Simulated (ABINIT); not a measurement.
# BeS (F-43m) in ABINIT: convergence with k mesh

Aim: find how far k mesh must go before the results for BeS settle, at PBE. This setting moves, with any that are tied to it; all else stays.

Program: ABINIT 10.8.3 (patched build). These are calculated values, not measurements. Logs are shortened: lines on timing, memory, paths and dates and some standing lists are left out, and cuts for length are marked. The log counts tension as positive stress, the text compression.

### 1 The crystal as given

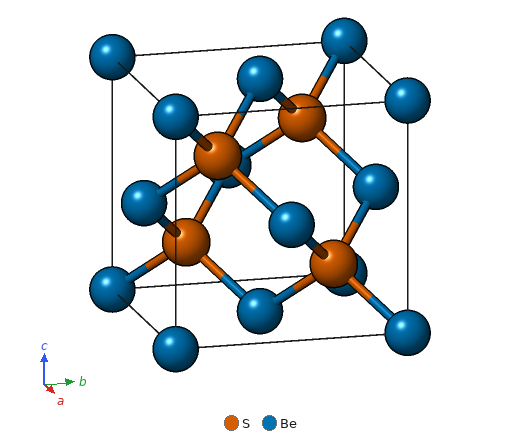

The structure, seen slightly off an axis (sulfur orange, beryllium blue).

### 2 With k mesh 2 × 2 × 2

Input file run.abi:

```
pp_dirpath "./"
pseudos "S.GGA_PBE-JTH.xml, Be.GGA_PBE-JTH.xml"

acell 3*1.0
rprim
     0.0000000000     4.5825858522     4.5825858522
     4.5825858522     0.0000000000     4.5825858522
     4.5825858522     4.5825858522     0.0000000000
ntypat 2
znucl 16 4
natom 2
typat 1 2
xred
     0.7500000000     0.7500000000     0.7500000000
     0.0000000000     0.0000000000     0.0000000000

ecut 20.0
pawecutdg 40.0
pawxcdev 0

kptopt 1
ngkpt 2 2 2
nshiftk 1
shiftk 0.0 0.0 0.0

ixc 11

nband 9
occopt 6
tsmear 0.05 eV

nstep 100
tolvrs 1.0e-9

iomode 3
prtwf 0
prtden 0
prteig 0
prtebands 0
enunit 2
prtvol 2
```

Potentials or basis: JTH PAW PBE v2.0.

Started as:

```bash
$ abinit run.abi > log 2>&1
```

Run time: 2.9 s. Hardware: 1 thread of Arm Neoverse V2, shared host; peak memory 0.08 GiB.

It converged, with:

```yaml
Free_energy: -683.4319 eV
Pressure: 12.5 GPa
Band_gap_on_the_k_mesh: 2.94 eV, indirect (least direct gap 5.45 eV)
Valence_electrons_inside_the_program's_atomic_spheres: S 3.77; Be 2.57
```

### 3 With k mesh 3 × 3 × 3

Edit run.abi of step 2 so:

```diff
@@ -21,3 +21,3 @@
 kptopt 1
-ngkpt 2 2 2
+ngkpt 3 3 3
 nshiftk 1
```

Potentials or basis: JTH PAW PBE v2.0.

Started as:

```bash
$ abinit run.abi > log 2>&1
```

Run time: 3.5 s. Hardware: 1 thread of Arm Neoverse V2, shared host; peak memory 0.08 GiB.

It converged, with:

| Property | Result |
| --- | --- |
| Free energy | -684.7076 eV |
| Pressure | 3.6 GPa |
| Band gap on the k mesh | 3.79 eV, indirect (least direct gap 5.60 eV) |
| Valence electrons inside the program's atomic spheres | S 3.72; Be 2.57 |

### 4 With k mesh 4 × 4 × 4

Edit run.abi of step 3 so:

```diff
@@ -21,3 +21,3 @@
 kptopt 1
-ngkpt 3 3 3
+ngkpt 4 4 4
 nshiftk 1
```

Started as:

```bash
$ abinit run.abi > log 2>&1
```

Run time: 4.3 s. Hardware: 1 thread of Arm Neoverse V2, shared host; peak memory 0.08 GiB.

It converged, with:

| Property | Result |
| --- | --- |
| Free energy | -684.9028 eV |
| Pressure | 1.9 GPa |
| Band gap on the k mesh | 3.10 eV, indirect (least direct gap 5.64 eV) |
| Valence electrons inside the program's atomic spheres | S 3.70; Be 2.57 |

### 5 With k mesh 5 × 5 × 5

Edit run.abi of step 4 so:

```diff
@@ -21,3 +21,3 @@
 kptopt 1
-ngkpt 4 4 4
+ngkpt 5 5 5
 nshiftk 1
```

Started as:

```bash
$ abinit run.abi > log 2>&1
```

Run time: 4.9 s. Hardware: 1 thread of Arm Neoverse V2, shared host; peak memory 0.08 GiB.

It converged, with:

| Property | Result |
| --- | --- |
| Free energy | -684.9419 eV |
| Pressure | 1.5 GPa |
| Band gap on the k mesh | 3.40 eV, indirect (least direct gap 5.65 eV) |
| Valence electrons inside the program's atomic spheres | S 3.70; Be 2.57 |

### 6 With k mesh 7 × 7 × 7

Edit run.abi of step 5 so:

```diff
@@ -21,3 +21,3 @@
 kptopt 1
-ngkpt 5 5 5
+ngkpt 7 7 7
 nshiftk 1
@@ -40,2 +40 @@
 enunit 2
-prtvol 2
```

Potentials or basis: JTH PAW PBE v2.0.

Started as:

```bash
$ abinit run.abi > log 2>&1
```

Wall time 6.8 s (1 thread of Arm Neoverse V2, shared host); peak memory 0.09 GiB.

Results (log left out):

- Free energy: -684.9528 eV
- Pressure: 1.4 GPa
- Band gap on the k mesh: 3.26 eV, indirect (least direct gap 5.65 eV)
- Valence electrons inside the program's atomic spheres: S 3.70; Be 2.57

### 7 With k mesh 8 × 8 × 8

Edit run.abi of step 6 so:

```diff
@@ -21,3 +21,3 @@
 kptopt 1
-ngkpt 7 7 7
+ngkpt 8 8 8
 nshiftk 1
```

Started as:

```bash
$ abinit run.abi > log 2>&1
```

It took 8.4 s on 1 thread of Arm Neoverse V2, shared host; peak memory 0.08 GiB.

It converged, with:

```yaml
Free_energy: -684.9533 eV
Pressure: 1.4 GPa
Band_gap_on_the_k_mesh: 3.11 eV, indirect (least direct gap 5.65 eV)
Valence_electrons_inside_the_program's_atomic_spheres: S 3.70; Be 2.57
```

### 8 With k mesh 9 × 9 × 9

Edit run.abi of step 7 so:

```diff
@@ -21,3 +21,3 @@
 kptopt 1
-ngkpt 8 8 8
+ngkpt 9 9 9
 nshiftk 1
```

Started as:

```bash
$ abinit run.abi > log 2>&1
```

Wall time 9.7 s (1 thread of Arm Neoverse V2, shared host); peak memory 0.09 GiB.

The run converged. Its results:

```
Free energy                                           : -684.9535 eV
Pressure                                              : 1.4 GPa
Band gap on the k mesh                                : 3.20 eV, indirect (least direct gap 5.65 eV)
Valence electrons inside the program's atomic spheres : S 3.70; Be 2.57
```

### 9 With k mesh 11 × 11 × 11

Edit run.abi of step 8 so:

```diff
@@ -21,3 +21,3 @@
 kptopt 1
-ngkpt 9 9 9
+ngkpt 11 11 11
 nshiftk 1
```

Potentials or basis: JTH PAW PBE v2.0.

Started as:

```bash
$ abinit run.abi > log 2>&1
```

It took 15 s on 1 thread of Arm Neoverse V2, shared host; peak memory 0.1 GiB.

It converged, with:

```yaml
Free_energy: -684.9535 eV
Pressure: 1.4 GPa
Band_gap_on_the_k_mesh: 3.17 eV, indirect (least direct gap 5.65 eV)
Valence_electrons_inside_the_program's_atomic_spheres: S 3.70; Be 2.57
```

### 10 With k mesh 14 × 14 × 14

Edit run.abi of step 9 so:

```diff
@@ -21,3 +21,3 @@
 kptopt 1
-ngkpt 11 11 11
+ngkpt 14 14 14
 nshiftk 1
```

Potentials or basis: JTH PAW PBE v2.0.

Started as:

```bash
$ abinit run.abi > log 2>&1
```

run.abo:

```text
.Version 10.8.3 of ABINIT
 Symmetries : space group F-4 3 m (#216); Bravais cF (face-center cubic)
================================================================================
 Values of the parameters that define the memory need of the present run
     intxc =       0    ionmov =       0      iscf =      17    lmnmax =       8
     lnmax =       4     mgfft =      30  mpssoang =       2    mqgrid =    3001
     natom =       2  nloc_mem =       2    nspden =       1   nspinor =       1
    nsppol =       1      nsym =      24    n1xccc =       1    ntypat =       2
    occopt =       6   xclevel =       2
       mpw =         851          nfft =       27000          nkpt =         104
 PAW method is used; the additional fine FFT grid is defined by:
   mgfftf=        40    nfftf =     64000
================================================================================
================================================================================

--------------------------------------------------------------------------------
------------- Echo of variables that govern the present computation ------------
--------------------------------------------------------------------------------
 -outvars: echo values of preprocessed input variables --------
            acell      1.0000000000E+00  1.0000000000E+00  1.0000000000E+00 Bohr
              amu      3.20660000E+01  9.01218200E+00
             ecut      2.00000000E+01 Hartree
           enunit           2
                       outvar_i_n : Printing only first  50 k-points.
              ixc          11
                       outvar_i_n : Printing only first  50 k-points.
         kptrlatt       14    0    0      0   14    0      0    0   14
          kptrlen      9.07305709E+01
            natom           2
            nband           9
            ngfft          30      30      30
          ngfftdg          40      40      40
             nkpt         104
            nstep         100
             nsym          24
           ntypat           2
                       prtocc : prtvol=0, do not print more k-points.
           occopt           6
        pawecutdg      4.00000000E+01 Hartree
         pawxcdev           0
           prtden           0
        prtebands           0
           prteig           0
            prtwf           0
            rprim      0.0000000000E+00  4.5825858522E+00  4.5825858522E+00
                       4.5825858522E+00  0.0000000000E+00  4.5825858522E+00
                       4.5825858522E+00  4.5825858522E+00  0.0000000000E+00
          spgroup         216
           tolvrs      1.00000000E-09
           tsmear      1.83746611E-03 Hartree
            typat      1  2
           useylm           1
                       outvars : Printing only first  50 k-points.
           xangst      3.6374999975E+00  3.6374999975E+00  3.6374999975E+00
                       0.0000000000E+00  0.0000000000E+00  0.0000000000E+00
            xcart      6.8738787783E+00  6.8738787783E+00  6.8738787783E+00
                       0.0000000000E+00  0.0000000000E+00  0.0000000000E+00
             xred      7.5000000000E-01  7.5000000000E-01  7.5000000000E-01
[... 136 lines left out ...]
    1       0.000000000000      0.000000000000      0.000000000000
    2      -0.000000000000     -0.000000000000     -0.000000000000

 cartesian coordinates (angstrom) at end:
    1      3.63749999751839     3.63749999751839     3.63749999751839
    2      0.00000000000000     0.00000000000000     0.00000000000000

 cartesian forces (hartree/bohr) at end:
    1     -0.00000000000000    -0.00000000000000    -0.00000000000000
    2      0.00000000000000     0.00000000000000     0.00000000000000
 frms,max,avg= 8.2081814E-31 8.2081814E-31   0.000E+00  0.000E+00  0.000E+00 h/b

 cartesian forces (eV/Angstrom) at end:
    1     -0.00000000000000    -0.00000000000000    -0.00000000000000
    2      0.00000000000000     0.00000000000000     0.00000000000000
 frms,max,avg= 4.2208166E-29 4.2208166E-29   0.000E+00  0.000E+00  0.000E+00 e/A
 length scales=  1.000000000000  1.000000000000  1.000000000000 bohr
              =  0.529177210544  0.529177210544  0.529177210544 angstroms
 Fermi (or HOMO) energy (hartree) =   0.26512   Average Vxc (hartree)=  -0.36483
 Eigenvalues (hartree) for nkpt= 104  k points:
 kpt#   1, nband=  9, wtk=  0.00036, kpt=  0.0000  0.0000  0.0000 (reduced coord)
  -3.46625   -0.32995    0.17321    0.17321    0.17321    0.38096    0.38096    0.38096
   0.38902
      occupation numbers for kpt#   1
   2.00000    2.00000    2.00000    2.00000    2.00000    0.00000    0.00000    0.00000
   0.00000
 prteigrs : prtvol=0 or 1, do not print more k-points.

 Fermi (or HOMO) energy (eV) =   7.21422   Average Vxc (eV)=  -9.92760
 Eigenvalues (   eV  ) for nkpt= 104  k points:
 kpt#   1, nband=  9, wtk=  0.00036, kpt=  0.0000  0.0000  0.0000 (reduced coord)
 -94.32138   -8.97834    4.71341    4.71341    4.71341   10.36651   10.36651   10.36651
  10.58580
 prteigrs : prtvol=0 or 1, do not print more k-points.

--- !EnergyTerms
iteration_state     : {dtset: 1, }
comment             : Components of total free energy in Hartree
kinetic             :  6.47544600437083E+00
hartree             :  2.76642710801163E+00
xc                  : -4.56052374847851E+00
Ewald energy        : -1.51064138974247E+01
psp_core            :  3.76347969267060E-01
local_psp           : -1.04457262464282E+01
PAW spherical_terms : -4.67713557458350E+00
internal            : -2.51715783852653E+01
'-kT*entropy'       : -2.24502036551137E-18
total_energy        : -2.51715783852653E+01
total_energy_eV     : -6.84953541862441E+02
...

--- !EnergyTermsDC
iteration_state     : {dtset: 1, }
comment             : '"Double-counting" decomposition of free energy'
band_energy         : -7.06165836310975E+00
Ewald energy        : -1.51064138974247E+01
psp_core            :  3.76347969267060E-01
xc_dc               : -2.40825756326210E+00
PAW spherical_terms : -9.71595961730138E-01
internal            : -2.51715778162596E+01
'-kT*entropy'       : -2.24502036551137E-18
total_energy_dc     : -2.51715778162596E+01
total_energy_dc_eV  : -6.84953526379007E+02
...

--- !EnergyTermsWithPAWCore
iteration_state     : {dtset: 1, }
comment             : 'Components of total free energy, including PAW core contributions'
Total energy        : -4.14044233038725E+02
Total energy DC     : -4.14044232469719E+02
Total energy (eV)   : -1.12667175481377E+04
Total energy DC (eV): -1.12667175326543E+04
...

 Cartesian components of stress tensor (hartree/bohr^3)
  sigma(1 1)= -4.69473464E-05  sigma(3 2)=  0.00000000E+00
  sigma(2 2)= -4.69473464E-05  sigma(3 1)=  0.00000000E+00
  sigma(3 3)= -4.69473464E-05  sigma(2 1)=  0.00000000E+00

-Cartesian components of stress tensor (GPa)         [Pressure=  1.3812E+00 GPa]
- sigma(1 1)= -1.38123862E+00  sigma(3 2)=  0.00000000E+00
- sigma(2 2)= -1.38123862E+00  sigma(3 1)=  0.00000000E+00
- sigma(3 3)= -1.38123862E+00  sigma(2 1)=  0.00000000E+00

== END DATASET(S) ==============================================================
================================================================================

 -outvars: echo values of variables after computation  --------
            acell      1.0000000000E+00  1.0000000000E+00  1.0000000000E+00 Bohr
           etotal     -2.5171577816E+01
            fcart     -8.2081813588E-31 -8.2081813588E-31 -8.2081813588E-31
                       8.2081813588E-31  8.2081813588E-31  8.2081813588E-31
            rprim      0.0000000000E+00  4.5825858522E+00  4.5825858522E+00
                       4.5825858522E+00  0.0000000000E+00  4.5825858522E+00
                       4.5825858522E+00  4.5825858522E+00  0.0000000000E+00
           strten     -4.6947346412E-05 -4.6947346412E-05 -4.6947346412E-05
                       0.0000000000E+00  0.0000000000E+00  0.0000000000E+00
           xangst      3.6374999975E+00  3.6374999975E+00  3.6374999975E+00
                       0.0000000000E+00  0.0000000000E+00  0.0000000000E+00
             xred      7.5000000000E-01  7.5000000000E-01  7.5000000000E-01
                       0.0000000000E+00  0.0000000000E+00  0.0000000000E+00
 Calculation completed.
```

Wall time 24 s (1 thread of Arm Neoverse V2, shared host); peak memory 0.1 GiB.

What came out:

| Property | Result |
| --- | --- |
| Free energy | -684.9535 eV |
| Pressure | 1.4 GPa |
| Band gap on the k mesh | 3.11 eV, indirect (least direct gap 5.65 eV) |
| Valence electrons inside the program's atomic spheres | S 3.70; Be 2.57 |

### 11 The series at a glance

```tsv
k mesh	energy less the tightest run (meV/atom)	pressure (GPa)	gap on the mesh (eV)	SCF cycles	CPU time (s)	peak memory (GiB)
2 × 2 × 2	760.83	12.53	2.936	10	2.9	0.08
3 × 3 × 3	122.95	3.59	3.792	11	3.5	0.08
4 × 4 × 4	25.36	1.93	3.097	12	4.3	0.08
5 × 5 × 5	5.82	1.53	3.398	11	4.9	0.08
7 × 7 × 7	0.38	1.39	3.263	11	6.8	0.09
8 × 8 × 8	0.11	1.38	3.110	11	8.4	0.08
9 × 9 × 9	0.03	1.38	3.204	11	9.7	0.09
11 × 11 × 11	0.00	1.38	3.173	12	15	0.1
14 × 14 × 14	0.00	1.38	3.110	11	24	0.1
```

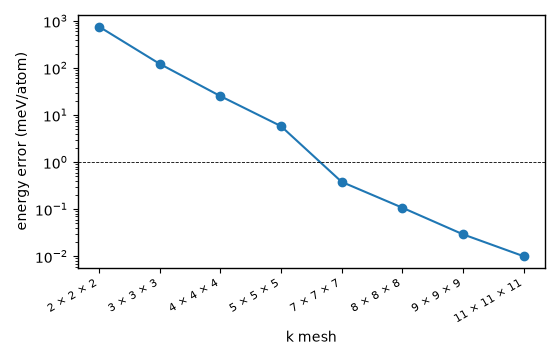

Size of the energy error against the tightest run, which is left out; errors under 0.01 meV/atom are drawn at 0.01, and the dashed line marks 1 meV/atom.

Against the tightest run, the energy stays within 1 meV/atom from 7 × 7 × 7 on; the pressure stays within 0.1 GPa from 7 × 7 × 7 on. Not settled before the last step: the gap on the mesh (to 0.01 eV). Meshes of other sizes hit other points, so gaps and Fermi surfaces needn't settle smoothly. The tightest run that finished is the yardstick and may itself not be fully converged.
